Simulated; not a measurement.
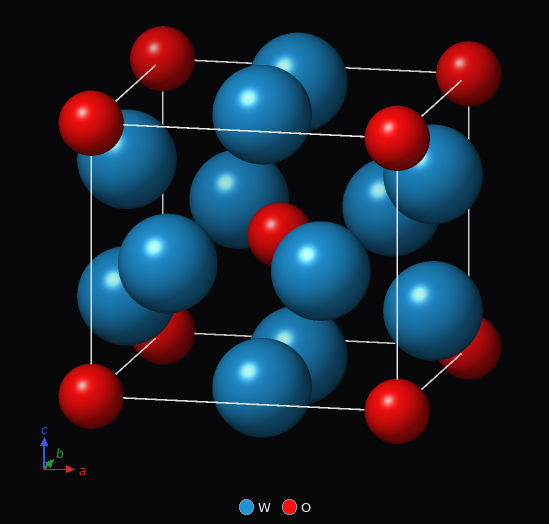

Drawn in the spheres-only manner and seen slightly off an axis. Atoms at the boundary of the simulation cell (the box) are drawn once for each face, edge or corner they touch.

Input for the calculation:
```yaml
crystal:
  lattice:
    - [5.2752631002, 0.0, 0.0]
    - [0.0, 5.2752631002, 0.0]
    - [0.0, 0.0, 4.6891227558]
  atoms:
    - { symbol: W, position: [0.5, 0.75, 0.0] }
    - { symbol: W, position: [0.0, 0.5, 0.75] }
    - { symbol: W, position: [0.25, 0.0, 0.5] }
    - { symbol: W, position: [0.5, 0.25, 0.0] }
    - { symbol: W, position: [0.0, 0.5, 0.25] }
    - { symbol: W, position: [0.75, 0.0, 0.5] }
    - { symbol: O, position: [0.5, 0.5, 0.5] }
    - { symbol: O, position: [0.0, 0.0, 0.0] }
basis:
  ecutwfc: 420
kpoints:
  mp_grid: { grid: [8, 8, 8] }
hamiltonian:
  xc: pbe
scf:
  occupations: { method: gaussian, width: 0.15 }
output:
  forces: true
  stress: true
  eigenvalues: true
```
Run as:
```sh
dft run input.yaml --threads 2 --pin off --max-ram 5120MiB --backend cpu --events-out ev --progress --plain --runs-dir out
```

Electronic-structure method: unnamed code, DFT PBE, scalar-relativistic, plane waves, PAW. Parameters: an energy cutoff of 420 eV, the zone sampled with 8×8×8 points, Gaussian smearing of 0.15 eV, no spin polarisation.

What is the electronic character?

Answer. No gap: in this calculation bands cross the Fermi level.

How far is the cell from zero pressure?

Answer. The computed pressure is -20.3 GPa (stretched: it would shrink). The stress isn't hydrostatic: its largest component is 23.9 GPa in size.

It goes back to a structure listed in the Materials Project. The cell was then strained or its atoms displaced on purpose. It was run through an electronic-structure code as a DFT input.

At this level of theory the run's own cell isn't at rest (stretched, at -20 GPa and forces up to 0.7 eV/Å), so its distances can differ from those at equilibrium, the more so the softer the solid.

Run time: the PBE single point behind this (8 atoms in its input) needed 28 s of wall time on 2 threads of Intel Xeon at 2.5 GHz (Skylake/Cascade Lake), with a peak memory of 0.68 GiB. The host was shared, and the program was a development build.
